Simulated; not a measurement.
TaRu: several calculations on one system

**1. Vibrations**

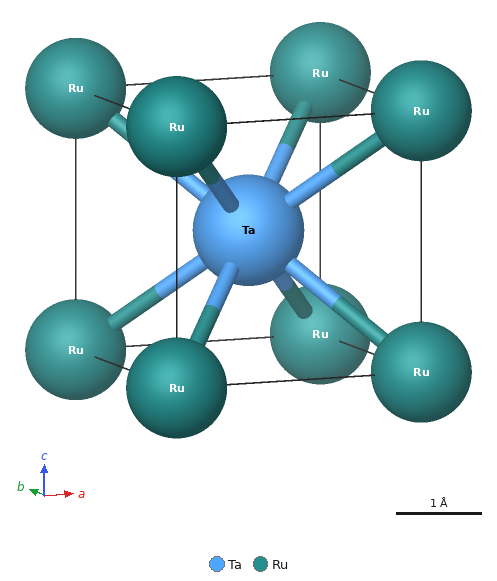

Lattice vibrations of crystalline TaRu, space group Pm-3m (No. 221), at the zone centre. The picture is a ball-and-stick view of the cell of the calculation, seen slightly off an axis.

All numbers below come from DFT PBEsol, scalar-relativistic, plane waves, PAW.

Input file:
```yaml
crystal:
  lattice:
    - [3.1420329215, 0.0, 0.0]
    - [0.0, 3.1420329215, 0.0]
    - [0.0, 0.0, 3.1420329215]
  atoms:
    - { symbol: Ta, position: [0.5, 0.5, 0.5] }
    - { symbol: Ru, position: [0.0, 0.0, 0.0] }
basis:
  ecutwfc: 420
kpoints:
  mp_grid: { grid: [14, 14, 14] }
hamiltonian:
  xc: pbesol
scf:
  occupations: { method: fermi_dirac, width: 0.15 }
output:
  eigenvalues: true
phonons:
  method: dfpt
  eigenvectors: true
```

Launched with:
```bash
dft run input.yaml --threads 1 --pin off --max-ram 3072MiB --backend cpu --events-out ev --progress --plain --runs-dir out
```

The frequencies depend somewhat on the k-mesh and the smearing.

Which optical modes does it have, at what frequencies, and is it stable there?

The calculation's cell holds 2 atoms, so there are 3 optical modes, in 1 level. The optical modes span T₁u. No level is unstable.

```csv
level,symmetry,frequency (cm⁻¹),activity
1,T₁u,146,infrared-active
```

In this calculation the crystal has no gap, so free carriers would screen its infrared response.

The displacement patterns (one member of each degenerate set):

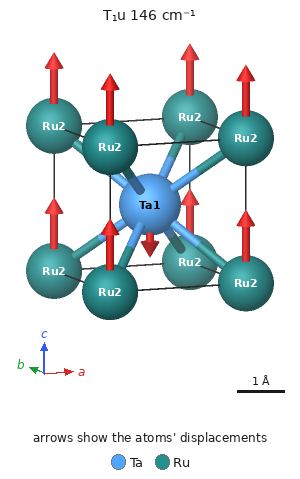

**2. Vibrations**

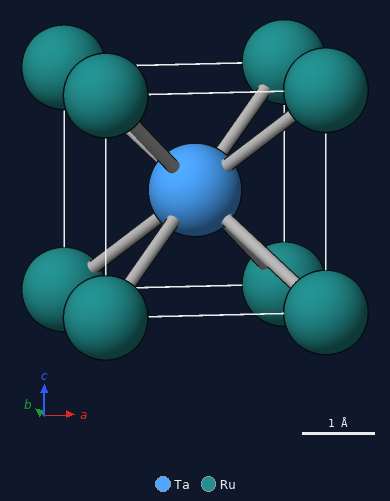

Phonons of crystalline TaRu at 0.98 times its rest volume, space group Pm-3m (No. 221), at the zone centre. Style: ball-and-stick. Shown: the cell of the calculation, slightly off an axis.

These are results of DFT PBEsol, scalar-relativistic, plane waves, PAW, not measurements. (plane-wave cutoff 420 eV; k-point mesh 14 × 14 × 14; occupations fermi dirac; smearing width 0.15 eV; no spin polarisation)

The frequencies depend somewhat on the k-mesh and the smearing.

**List the optical modes.**

The calculation's cell holds 2 atoms, so there are 3 optical modes, in 1 level. The optical modes span T₁u. No level is unstable.

```csv
level,symmetry,frequency (cm⁻¹),activity
1,T₁u,155,infrared-active
```

In this calculation the crystal has no gap, so free carriers would screen its infrared response.

The modes drawn as arrows (one member of each degenerate set):

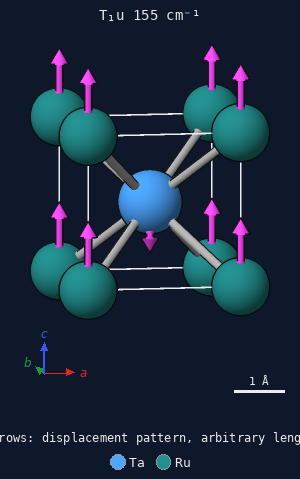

**3. One mode**

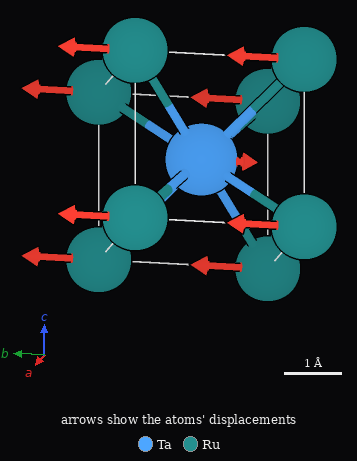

One vibrational mode of a crystal of TaRu relaxed at 25 GPa at the zone centre. The red arrows are the displacements of the atoms (eigenvector over the root of the mass), of arbitrary overall length and sign. Style: ball-and-stick. Shown: the cell of the calculation, from a free direction.

All numbers below come from an electronic-structure code, DFT PBEsol, scalar-relativistic, plane waves, PAW.

Input file:
```yaml
crystal:
  lattice:
    - [3.0608539416, 0.0, 0.0]
    - [0.0, 3.0608539416, 0.0]
    - [0.0, 0.0, 3.0608539416]
  atoms:
    - { symbol: Ta, position: [0.5, 0.5, 0.5] }
    - { symbol: Ru, position: [0.0, 0.0, 0.0] }
basis:
  ecutwfc: 420
kpoints:
  mp_grid: { grid: [14, 14, 14] }
hamiltonian:
  xc: pbesol
scf:
  occupations: { method: fermi_dirac, width: 0.15 }
output:
  eigenvalues: true
phonons:
  method: dfpt
  eigenvectors: true
```

Launched with:
```bash
dft run input.yaml --threads 1 --pin off --max-ram 3072MiB --backend cpu --events-out ev --progress --plain --runs-dir out
```

The frequencies depend somewhat on the k-mesh and the smearing.

Q: Describe the mode and give its frequency.

A: This is the T₁u mode (triply degenerate; one member of the set is drawn) at 182 cm⁻¹, the only optical level, infrared-active by symmetry. The Ru sublattice moves against the Ta sublattice, along b; the kinetic energy is shared as Ru 64 %, Ta 36 %. In this calculation the crystal has no gap, so free carriers would screen its infrared response.

Timing: 3 timed runs behind this (PBEsol phonon) took 51 to 53 s of wall time each, on one thread of Arm Neoverse V1 or Intel Xeon Platinum 8175M (Skylake/Cascade Lake). The hosts were shared, so the times are rough. The program was a development build.
